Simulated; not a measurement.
# AlGaN2: band-structure calculation (part 2 of 2)

AlGaN2 (4 atoms in the cell); DFT, dielectric-dependent PBE0 (fraction 1/eps_inf of PBE), plane waves, PAW, no spin polarisation; cutoff 420 eV, 6×6×4 k-mesh, fixed occupations. The structure derives from a Materials Project entry. The geometry comes from this level: r2SCAN.

Geometry of the input (Å; fractional positions):
```
3.1385  0.0000  0.0000
0.0000  3.1385  0.0000
0.0000  0.0000  4.4227
Al 0.5000  0.5000  0.5000
Ga 0.0000  0.0000  0.0000
N  0.5000  0.0000  0.7391
N  0.0000  0.5000  0.2609
```

### Output, continued
```
--- Band table (eV; the first three rows and the last of 30) ---
  k-point 0: bands = ["-9.2357", "-8.1421", "-7.2585", "-7.2585", "-7.1945", "-7.0574", "-5.4898", "1.5686", "4.9758", "4.9758", "7.2578", "7.4709", "7.4709", "11.8806", "12.5057", "16.8290", "20.6631", "20.6631"]
  k-point 1: bands = ["-8.9945", "-8.1314", "-7.2617", "-7.2617", "-7.1866", "-7.0573", "-6.0560", "2.2964", "5.2562", "5.2562", "6.1101", "7.0632", "7.0632", "12.9339", "13.5059", "17.1686", "19.5612", "21.1234"]
  k-point 2: bands = ["-8.6705", "-8.1009", "-7.2649", "-7.2649", "-7.1555", "-7.0573", "-6.7097", "3.4110", "4.7484", "5.7731", "5.7731", "6.4243", "6.4243", "14.3249", "14.5454", "17.3471", "18.5159", "20.4270"]
  k-point 29: bands = ["-8.1278", "-8.1278", "-7.2427", "-7.1052", "-7.0710", "-5.2517", "-5.2517", "2.0406", "2.7761", "3.2821", "3.9143", "4.0806", "4.0806", "15.2891", "15.2891", "18.4635", "20.1723", "20.4780"]
```

### File bands.tsv
```
# k_distance	band_0	band_1	band_2	band_3	band_4	band_5	band_6	band_7	band_8	band_9	band_10	band_11	band_12	band_13	band_14	band_15	band_16	band_17
# fermi_ev = 7.470860
# lock_threshold_ev = 1e-6
# [0, 0, 0] at k_distance = 0.000000
# [0, 0.5, 0] at k_distance = 1.000995
# [0.5, 0.5, 0] at k_distance = 2.001990
# [0, 0, 0.5] at k_distance = 3.585831
# [0, 0.5, 0.5] at k_distance = 4.586826
# [0.5, 0.5, 0.5] at k_distance = 5.587822
# levels_relative_to = fermi_ev
# free_energy_ev = -5093.076433
# largest_residual_norms_ev = 3.024e-4 3.101e-4 3.880e-4 3.195e-4 4.256e-4 2.925e-4 2.021e-4 2.100e-4 3.784e-4 3.792e-4 5.381e-4 4.310e-4 6.742e-4 5.212e-4 4.097e-4 1.001e-3 7.132e-4 7.161e-4
0.000000	-16.706588	-15.612924	-14.729351	-14.729351	-14.665319	-14.528244	-12.960667	-5.902260	-2.495086	-2.495086	-0.213073	0.000000	0.000000	4.409716	5.034818	9.358112	13.192268	13.192268
1.000995	-15.800945	-15.600878	-14.712865	-14.633158	-14.598757	-13.781309	-13.444612	-5.564780	-4.803612	-3.127791	-3.058549	-1.110772	-0.687027	8.895414	9.049721	9.789135	10.175703	12.164372
2.001990	-15.557315	-15.557315	-14.721657	-14.575014	-14.559130	-12.873158	-12.873158	-6.399245	-5.355842	-2.476625	-2.410197	-2.410197	-2.375540	4.787300	4.787300	8.148244	10.440130	14.724519
3.585831	-16.141377	-15.571780	-14.735755	-14.735755	-14.626397	-14.528127	-14.180600	-4.059823	-2.722481	-1.697784	-1.697784	-1.046537	-1.046537	6.854065	7.074585	9.876268	11.045075	12.956187
4.586826	-15.856145	-15.546441	-14.717465	-14.598065	-14.588588	-13.710123	-13.161686	-7.202829	-6.620114	-1.087544	-0.952896	-0.638673	-0.563449	6.967810	8.284648	11.120726	11.376920	12.064949
5.587822	-15.598658	-15.598658	-14.713608	-14.576060	-14.541830	-12.722581	-12.722581	-5.430282	-4.694758	-4.188777	-3.556597	-3.390246	-3.390246	7.818201	7.818201	10.992633	12.701410	13.007112
```

### File rho_z.tsv
```
# z_ang	rho[e/angstrom^3]
# format = dft-planar-average/11
# lattice	3.138469281	0.000000000	0.000000000
# lattice	0.000000000	3.138469281	0.000000000
# lattice	0.000000000	0.000000000	4.422721200
# sites	4
# site	13	1.569234641	1.569234641	2.211360600
# site	31	0.000000000	0.000000000	0.000000000
# site	7	1.569234641	0.000000000	3.268801250
# site	7	0.000000000	1.569234641	1.153919950
0.000000	1.830073e0
0.147424	1.514474e0
0.294848	9.321289e-1
0.442272	5.646210e-1
0.589696	4.612803e-1
0.737120	4.901764e-1
0.884544	5.539728e-1
1.031968	6.011390e-1
1.179392	6.131288e-1
1.326816	5.832088e-1
1.474240	5.063743e-1
1.621664	4.012013e-1
1.769088	3.030658e-1
1.916513	2.323725e-1
2.063937	1.912105e-1
2.211361	1.780093e-1
2.358785	1.912105e-1
2.506209	2.323725e-1
2.653633	3.030658e-1
2.801057	4.012013e-1
2.948481	5.063743e-1
3.095905	5.832088e-1
3.243329	6.131288e-1
3.390753	6.011390e-1
3.538177	5.539728e-1
3.685601	4.901764e-1
3.833025	4.612803e-1
3.980449	5.646210e-1
4.127873	9.321289e-1
4.275297	1.514474e0
```

### File v_z.tsv
```
# z_ang	v_es[eV]	v_tot[eV]
# format = dft-planar-average/11
# xc	{"exchange":"pbe","correlation":"pbe","exx":{"coeff":0.1942114450168025,"omega":null}}
# density_cutoff_ev	1680
# datasets	Al=:simpson_from_first_knot:soft:fock:shift=0	Ga=:simpson_from_first_knot:soft:fock:shift=0	N=:simpson_from_first_knot:soft:fock:shift=0
# lattice	3.138469281	0.000000000	0.000000000
# lattice	0.000000000	3.138469281	0.000000000
# lattice	0.000000000	0.000000000	4.422721200
# sites	4
# site	13	1.569234641	1.569234641	2.211360600
# site	31	0.000000000	0.000000000	0.000000000
# site	7	1.569234641	0.000000000	3.268801250
# site	7	0.000000000	1.569234641	1.153919950
0.000000	4.178511e0	-4.944684e0
0.147424	4.276414e0	-4.840377e0
0.294848	4.589435e0	-4.525950e0
0.442272	4.928617e0	-4.212669e0
0.589696	4.845996e0	-4.351728e0
0.737120	4.381438e0	-4.917753e0
0.884544	3.772174e0	-5.641392e0
1.031968	3.146284e0	-6.336161e0
1.179392	2.819701e0	-6.657440e0
1.326816	2.948643e0	-6.418391e0
1.474240	3.466497e0	-5.651030e0
1.621664	4.312984e0	-4.541420e0
1.769088	5.262369e0	-3.435277e0
1.916513	5.854773e0	-2.740275e0
2.063937	6.021134e0	-2.520827e0
2.211361	6.071973e0	-2.460723e0
2.358785	6.021134e0	-2.520827e0
2.506209	5.854773e0	-2.740275e0
2.653633	5.262369e0	-3.435277e0
2.801057	4.312984e0	-4.541420e0
2.948481	3.466497e0	-5.651030e0
3.095905	2.948643e0	-6.418391e0
3.243329	2.819701e0	-6.657440e0
3.390753	3.146284e0	-6.336161e0
3.538177	3.772174e0	-5.641392e0
3.685601	4.381438e0	-4.917753e0
3.833025	4.845996e0	-4.351728e0
3.980449	4.928617e0	-4.212669e0
4.127873	4.589435e0	-4.525950e0
4.275297	4.276414e0	-4.840377e0
```

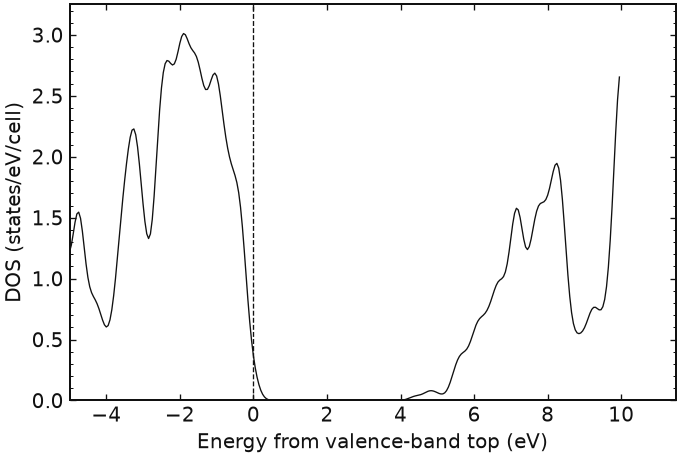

Figure 1. Density of states (the curve is built from the levels of the k mesh with Gaussians 0.4 eV wide, which also blur the band edges), with energies from the valence-band top. There is a gap of 4.41 eV on the k-point mesh. Small ripples come from the finite k-point mesh.

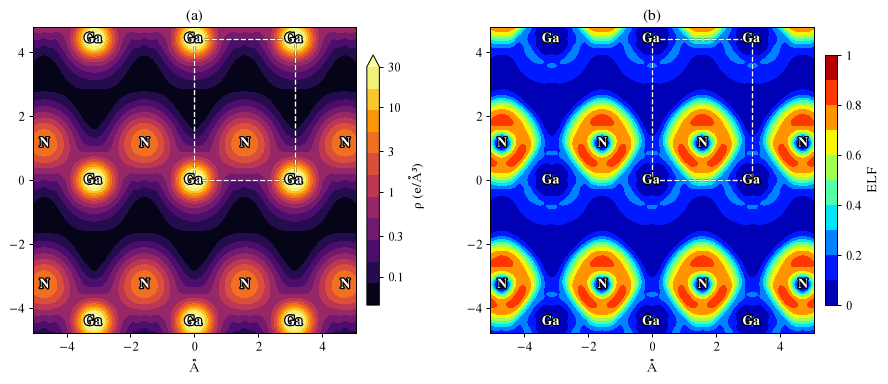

Figure 2. (a) valence pseudo-density; (b) ELF on the (100) plane of the conventional cell. The section cuts through Ga and N sites. Ga–N (1.95 Å): the density is about 0.74 e/Å³ at the midpoint; the ELF is about 0.45 at the midpoint. Away from the nuclei the density in this plane falls to 0.05 e/Å³ at its lowest. The plotted fields are those of the smooth pseudo-waves, so they aren't physical inside the PAW spheres.

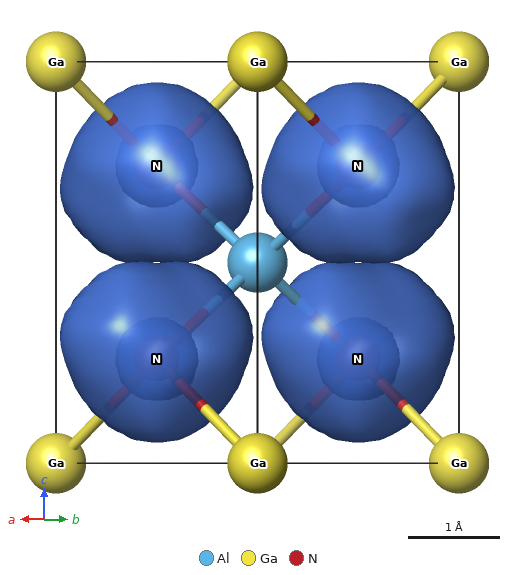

Figure 3. Isosurface of the ELF at 0.7 (blue), seen along [110]. Only the valence region is drawn (cores and ρ < 0.01 e/Å³ removed). Sticks mark near contacts. The outline is the cell set on symmetry axes. Profiles from the grid: Al–N (1.89 Å): the ELF peaks at about 0.90 between the atoms (a shared but strongly polarised pair). Ga–N (1.95 Å): the ELF is about 0.45 at the midpoint.

### Summary

```csv
quantity,value
outcome,converged
space group (tolerance 0.01 Å),P-4m2 (115)
electrons treated,26
free energy,−5093.0764 eV
Fermi energy,7.471 eV
gap on the k-point mesh,4.41 eV
pressure,0.82 GPa
largest force (length of the vector),0.006 eV/Å
wall time,57 s (CPU time 1.8 min)
peak memory,1.4 GiB
```

The program warns: the exchange loop's threshold is looser than advised for the stress; the SCF threshold is looser than advised for the printed stress.

Hardware used: 2 threads of Arm Neoverse V2. The host was shared, and the program was a development build.
